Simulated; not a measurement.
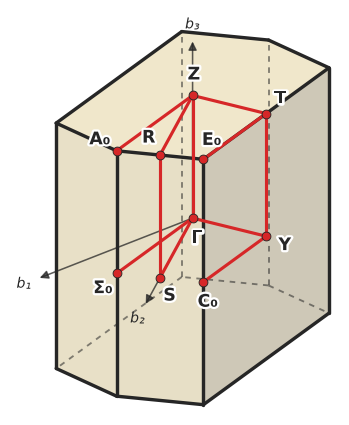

Crystal: Ag, the geometry relaxed with DFT PBE, scalar-relativistic, plane waves, PAW; the starting structure was generated, so it need not be a known form of this composition. The figure shows the first Brillouin zone with its special points and a band path. Symmetry computed with spglib at a tolerance of 0.002 Å; standard conventional cell.

Labels and path follow the convention of Hinuma et al. (2017), as computed by seekpath; the arrows show the directions of the reciprocal primitive vectors b₁, b₂, b₃.

### What lattice type do the shape and the labels point to?

A base-centred orthorhombic lattice (oC; extended symbol oC1). The zone is a hexagonal prism in its combinatorial type: 8 faces (6 with 4 edges, 2 with 6 edges), 18 edges, 12 vertices.

### Write the standard path through the labelled points.

Γ–Y–C₀ | Σ₀–Γ–Z–A₀ | E₀–T–Y | Γ–S–R–Z–T

Cost: the PBE cell relaxation behind this (2 atoms in its input) took 4.8 min of wall time on one thread (processor not recorded). The program was a development build.
